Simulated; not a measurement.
**YOF: single-point calculation**

The run: single-point calculation of YOF (6 atoms in the cell). Method and program: DFT, PBE, plane waves, norm-conserving potentials, no spin polarisation.

The structure derives from a Materials Project entry.

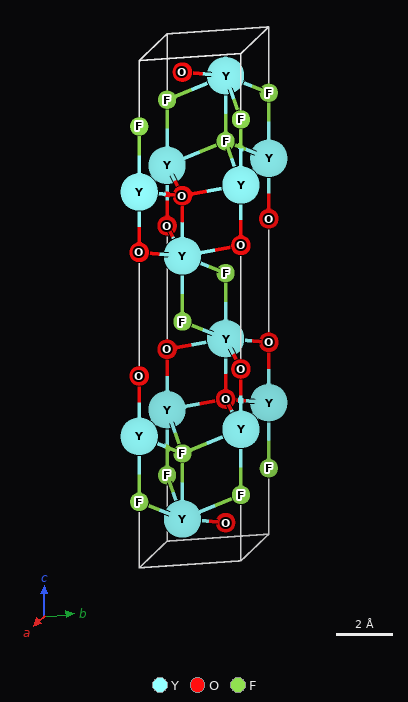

Fig. 1: The input geometry (ball-and-stick view of the cell 3 times as large as that of the calculation, set on its symmetry axes, seen slightly off an axis).

Input:
```yaml
crystal:
  lattice:
    - [1.9096355158, 1.1025285791, 6.3701064672]
    - [-1.9096355158, 1.1025285791, 6.3701064672]
    - [0.0, -2.2050571582, 6.3701064672]
  atoms:
    - { symbol: "Y", position: [0.7408243894, 0.7408243894, 0.7408243894] }
    - { symbol: "Y", position: [0.2591756106, 0.2591756106, 0.2591756106] }
    - { symbol: O, position: [0.6218016507, 0.6218016507, 0.6218016507] }
    - { symbol: O, position: [0.3781983493, 0.3781983493, 0.3781983493] }
    - { symbol: F, position: [0.1299270096, 0.1299270096, 0.1299270096] }
    - { symbol: F, position: [0.8700729904, 0.8700729904, 0.8700729904] }
basis:
  ecutrho_ratio: 9
kpoints:
  mp_grid: { grid: [9, 9, 9] }
hamiltonian:
  xc: pbe
  pseudopotentials: { kind: nc, accuracy: standard }
scf:
  occupations: { method: gaussian, width: 0.02 }
output:
  forces: true
  eigenvalues: true
  stress: true
```

Hardware: 8 threads of Arm Neoverse V1, 24 GiB of memory available, shared host.

Launch command:
```bash
dft run input.yaml --threads 8 --pin off --max-ram 14336MiB --backend cpu --events-out ev --progress --plain --runs-dir out
```

The program's output:
```
basis.fft_grid_basis auto: the FFT boxes are laid along the combinations [[1, 0, -1], [0, 1, -1], [0, 0, 1]] of the cell's own vectors, 3.819, 3.819 and 6.741 Å long. The dense box has 64×64×120 points. Along the cell's own vectors, as sized, it would have 120×120×120, 3.52 times as many. Of the 12 symmetry operations that the crystal satisfies within crystal.symmetry.tolerance (time reversal apart; of a slab, those that keep its plane) the dense box along the cell's own vectors carries 12, and the one as laid loses 8 of those. basis.fft_grid_basis: typed keeps the cell's own vectors: state it where this run's energies or levels are differenced outside the engine with another run's, or held beside a run that keeps those vectors.
Engine: dft, aarch64-unknown-linux-gnu
Pseudopotentials: kind: nc
Pseudopotential: Y, nc, valence charge 11, recommended cutoff 979.609905 eV (normal), Y.nc.paw (PseudoDojo's, or run here from an input of PseudoDojo's; its table is named by hamiltonian.pseudopotentials.accuracy)
Pseudopotential: O, nc, valence charge 6, recommended cutoff 1142.878222 eV (normal), O.nc.paw (PseudoDojo's, or run here from an input of PseudoDojo's; its table is named by hamiltonian.pseudopotentials.accuracy)
Pseudopotential: F, nc, valence charge 7, recommended cutoff 1142.878222 eV (normal), F.nc.paw (PseudoDojo's, or run here from an input of PseudoDojo's; its table is named by hamiltonian.pseudopotentials.accuracy)
Functional definition: PBE
  parameter kappa = 0.804
  parameter beta = 0.06672455060314922
  exchange = pbe_x(kappa = kappa, mu = beta*pi^2/3)
  correlation = pbe_c(beta = beta)
Crystal: 6 atoms, lattice volume = 80.471 Å³
Basis set: ecut = 1142.878222 eV, 7067 PW (Γ), FFT grids on a1−a3, a2−a3, a3, exchange–correlation on 128×128×240 points (8 copies of the dense FFT grid, shifted against one another)
Bands: 30, of which v1, the nominal top of the filled ones, is band 24 counted from 1 (23 counted from 0)
Symmetry: 12 space group operations
Space group: R-3m (ITA 166), of the structure as read, at distance tolerance 4.3e-5 Å
k-points: 85 of 729
Non-local potential: Y, projectors of the file, l = 0: 2, l = 1: 2, l = 2: 2
Non-local potential: O, projectors of the file, l = 0: 2, l = 1: 2, l = 2: 1
Non-local potential: F, projectors of the file, l = 0: 2, l = 1: 2, l = 2: 1
Initial density: superposition of atomic densities (chi_scale 0.1, normalization cell, long waves kept (reshape's long-wave potential 0.39 eV rms))
Initial wavefunctions: pseudopotential atomic-orbital guess
Functional: x = pbe(κ = 0.804, μ = 0.2195149727645171), c = pbe(β = 0.06672455060314922)
SCF iter   1: F=—  HF=-4487.520263 eV  |F-HF|=—  |Δ(HF+E_count)|=         —  Δρ=2.26e-1  dr2=5.89e1  ethr=3.10e-3  ⟨swp⟩=7.2  Hψ=11332  notcnv=0
preconditioner: auto → Resta (q_TF=auto, 2.503 Å⁻¹)  ε∞=4.1  [insulator: Δε(μ)=1.033 eV  Ē_g=15.664 eV  σ=0.020 eV  W_gap=1.00  n_scr=22 (ndim 8)  ℏωp=27.5 eV  f_vac=0.000  D(μ)=0.00/eV (n_scr^D=0)  ε∞_Penn≈4.1]
SCF iter   2: F=—  HF=-4478.397968 eV  |F-HF|=—  |Δ(HF+E_count)|=    9.12e0  Δρ=1.14e-1  dr2=6.00e0  ethr=3.10e-3  ⟨swp⟩=4.4  Hψ=7374  notcnv=0  defer=105
SCF iter   3: F=—  HF=-4476.839660 eV  |F-HF|=—  |Δ(HF+E_count)|=    1.56e0  Δρ=3.46e-2  dr2=1.24e0  ethr=3.10e-3  ⟨swp⟩=2.0  Hψ=5355  notcnv=0  defer=85
automatic band count: iteration 3 solves 29 bands in place of 30: the levels show a gap, and the empty bands left out lie too high to hold charge; the band table lists the bands solved (type scf.n_extra_bands for more)
SCF iter   4: F=—  HF=-4476.513897 eV  |F-HF|=—  |Δ(HF+E_count)|=   3.26e-1  Δρ=1.47e-2  dr2=2.31e-1  ethr=2.58e-3  ⟨swp⟩=3.0  Hψ=5517  notcnv=0
automatic band count: iteration 4 solves 28 bands in place of 29: the levels show a gap, and the empty bands left out lie too high to hold charge; the band table lists the bands solved (type scf.n_extra_bands for more)
SCF iter   5: F=—  HF=-4476.472238 eV  |F-HF|=—  |Δ(HF+E_count)|=   4.17e-2  Δρ=7.38e-3  dr2=4.16e-2  ethr=4.82e-4  ⟨swp⟩=3.5  Hψ=4098  notcnv=0
SCF iter   6: F=—  HF=-4476.465905 eV  |F-HF|=—  |Δ(HF+E_count)|=   6.33e-3  Δρ=2.36e-3  dr2=5.31e-3  ethr=8.66e-5  ⟨swp⟩=2.6  Hψ=4641  notcnv=0
SCF iter   7: F=—  HF=-4476.466926 eV  |F-HF|=—  |Δ(HF+E_count)|=   1.02e-3  Δρ=3.71e-4  dr2=7.65e-5  ethr=1.11e-5  ⟨swp⟩=3.2  Hψ=4628  notcnv=0
SCF iter   8: F=—  HF=-4476.467193 eV  |F-HF|=—  |Δ(HF+E_count)|=   2.67e-4  Δρ=7.10e-5  dr2=5.66e-6  ethr=1.59e-7  ⟨swp⟩=2.0  Hψ=4131  notcnv=0
SCF iter   9: F=—  HF=-4476.467205 eV  |F-HF|=—  |Δ(HF+E_count)|=   1.23e-5  Δρ=2.53e-5  dr2=6.61e-7  ethr=1.18e-8  ⟨swp⟩=2.3  Hψ=4469  notcnv=0
SCF iter  10: F=-4476.467206 eV  HF=-4476.467206 eV  |F-HF|=1.46e-8  |Δ(HF+E_count)|=   5.11e-7  Δρ=4.85e-6  dr2=1.85e-8  ethr=2.08e-10  ⟨swp⟩=9.5  Hψ=15289  notcnv=0
SCF 1 converged in 10 iterations: F = -4476.467206 eV  dr2 = 1.85e-8
```

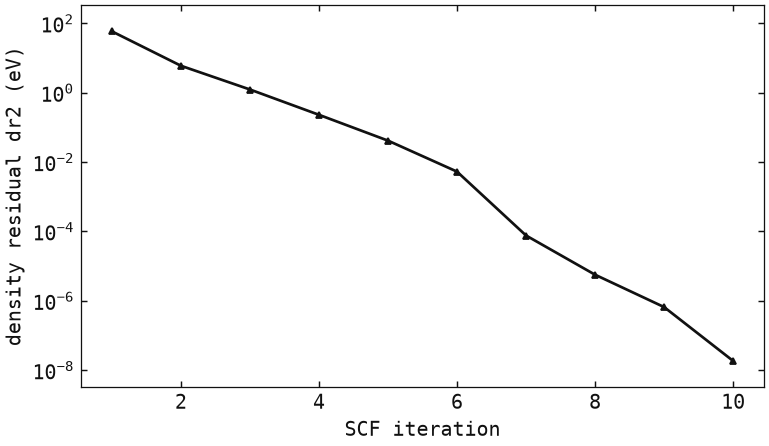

Fig. 2: Convergence of the self-consistent field: density residual dr2 against the SCF iteration. The residual falls at every step.

```
SCF converged after 10 iterations
Free energy (F): -4476.467206 eV
Harris-Foulkes:  -4476.467206 eV  (|F-HF|=1.46e-8)
Internal energy: -4476.467206 eV  (E = F + TS)
E sigma→0 (E₀):  -4476.467206 eV
Fermi energy:    10.600705 eV
--- Per-component energies (eV) ---
  E_band       = -211.928980
  E_kinetic    = 2115.644307
  E_local      = -3147.218125  (includes V_loc(G=0)·N_el)
  E_nonlocal   = -48.364428
  E_hartree    = 925.633676
  E_xc         = -968.736758
  E_vxc        = -983.259159  (∫ρ·V_xc dr)
  E_ewald      = -3353.425878
  E_smearing   = -0.000000  (= −TS)
  E_closure    = -0.000000  (closes the sum)
  Σ components = -4476.467206   (vs F -4476.467206, Δ=0.00e0)
--- Forces (eV/Å), atoms counted from 1 ---
  atom   1  Y      0.00000000     0.00000000     0.00083127
  atom   2  Y     -0.00000000    -0.00000000    -0.00083127
  atom   3  O      0.00000000     0.00000000     0.00523571
  atom   4  O     -0.00000000    -0.00000000    -0.00523571
  atom   5  F      0.00000000    -0.00000000    -0.00196583
  atom   6  F     -0.00000000     0.00000000     0.00196583
  max |Σ_I F_I| component: 3.04e-18 eV/Å
--- Stress (GPa, compression-positive) ---
       -0.249479       0.000000      -0.000000
        0.000000      -0.249479       0.000000
       -0.000000       0.000000      -0.266241
  P = ⅓ Tr σ = -0.2551 GPa (-2.551 kbar)
--- Band table (eV; the first three rows and the last of 85) ---
  k-point 0: bands = ["-31.6836", "-31.6285", "-14.3450", "-13.4415", "-11.8178", "-11.6077", "-11.6077", "-11.5245", "-11.5245", "-11.5232", "-7.0638", "-6.9089", "3.7515", "3.8798", "3.8798", "4.6866", "4.6866", "4.7846", "6.4313", "6.6331", "6.6331", "7.1768", "7.1768", "7.9729", "13.6431", "14.2917", "14.2917", "14.9002"]
  k-point 1: bands = ["-31.6783", "-31.6264", "-14.3304", "-13.5001", "-11.9936", "-11.6322", "-11.6184", "-11.5378", "-11.5353", "-11.3788", "-6.9952", "-6.8663", "3.7429", "3.9017", "3.9681", "4.6760", "4.7558", "4.7685", "6.4775", "6.5974", "6.6563", "7.0782", "7.2389", "7.9296", "14.0074", "14.2984", "14.3253", "14.5606"]
  k-point 2: bands = ["-31.6646", "-31.6216", "-14.2930", "-13.6478", "-12.2115", "-11.7411", "-11.6454", "-11.5627", "-11.5347", "-11.2319", "-6.8235", "-6.7513", "3.7588", "3.9550", "4.0195", "4.6432", "4.8874", "4.9713", "6.1944", "6.5246", "6.7738", "7.1696", "7.4039", "7.8642", "14.0161", "14.4379", "14.5229", "14.8477"]
  k-point 84: bands = ["-31.6696", "-31.6352", "-14.3091", "-13.4925", "-12.2034", "-11.6476", "-11.6087", "-11.5454", "-11.5172", "-11.1576", "-7.0108", "-6.9278", "3.8962", "4.0137", "4.0664", "4.6539", "4.7682", "4.8109", "6.2194", "6.4776", "6.6297", "7.0902", "7.1610", "7.7492", "14.2796", "14.3539", "14.3842", "15.0858"]
```

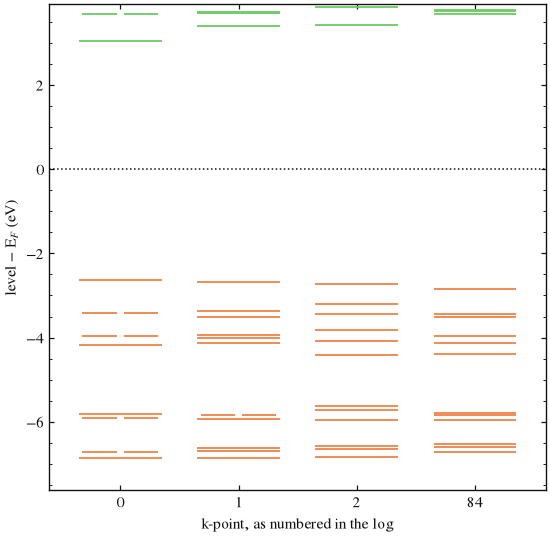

Fig. 3: Kohn–Sham levels near the Fermi level (dotted) at the few k-points that the log prints; levels within 0.02 eV of each other stand side by side. Among these points the highest filled and lowest empty levels are 5.67 eV apart; the gap on the full mesh, 4.99 eV, has an edge at a point that isn't printed.

Results in brief:

```tsv
quantity	value
outcome	converged
space group (tolerance 0.01 Å)	R-3m (166)
electrons treated	48
free energy	−4476.4672 eV
Fermi energy	10.601 eV
gap on the k-point mesh	4.99 eV
pressure	−0.26 GPa
largest force (length of the vector)	0.005 eV/Å
wall time	6.4 s (CPU time 50 s)
peak memory	1.4 GiB
```

Remarks:

Settings chosen away from the usual ones: hamiltonian.pseudopotentials set to {"kind": "nc", "accuracy": "standard"}; basis.ecutrho_ratio set to 9; basis.ecutwfc removed.
